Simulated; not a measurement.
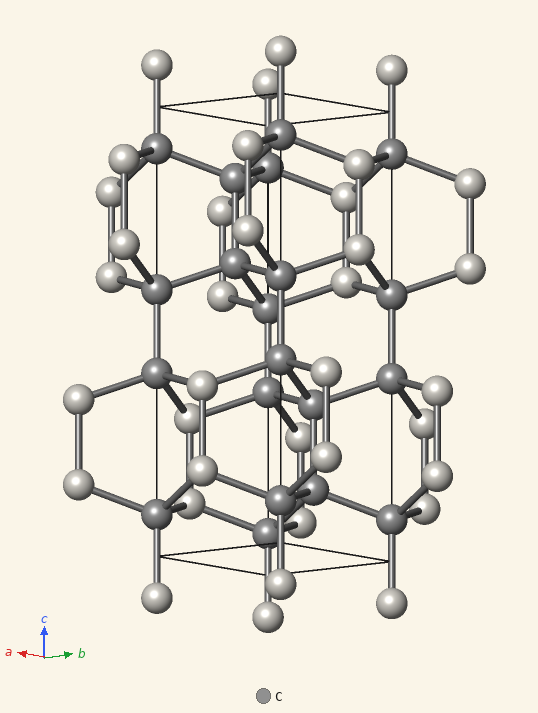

Drawn in the ball-and-stick manner and seen from a general direction. The wireframe shows the conventional unit cell. The bonded neighbours beyond the faces are included, in fainter colours.

C, space group P6_3/mmc (No. 194), a = 2.43 Å, b = 2.43 Å, c = 8.28 Å, α = 90.00°, β = 90.00°, γ = 120.00°.

Setup: DFT r2SCAN, scalar-relativistic, plane waves, PAW; a 500 eV plane-wave basis, k-mesh 12×12×4, Gaussian smearing of 0.05 eV, no spin polarisation.

Question: What is the band gap, if any?

Answer: An insulator at this level, with a gap of 5.10 eV on the k-mesh (the true edges may lie between mesh points, so the gap can be somewhat smaller).

Question: Which way would the volume go on relaxing?

Answer: The computed pressure is 31.3 GPa (compressed: it would expand). The stress isn't hydrostatic: its largest component is 45.7 GPa in size.

Provenance: an entry, possibly a prediction, of the Crystallography Open Database. The cell was then strained or its atoms displaced on purpose. It was run through an electronic-structure code as a DFT input.

At this level of theory the cell isn't at rest (compressed, at 31 GPa), so its distances can differ from those at equilibrium, the more so the softer the solid.

The r2SCAN single point behind this (8 atoms in its input) needed 3.5 s of wall time on 2 threads of Arm Neoverse V2, with a peak memory of 0.41 GiB. The command was `dft run input.yaml --threads 2 --pin off --max-ram 5120MiB --backend cpu --events-out ev --progress --plain --runs-dir out`. The host was shared with other jobs. The program was a development build.
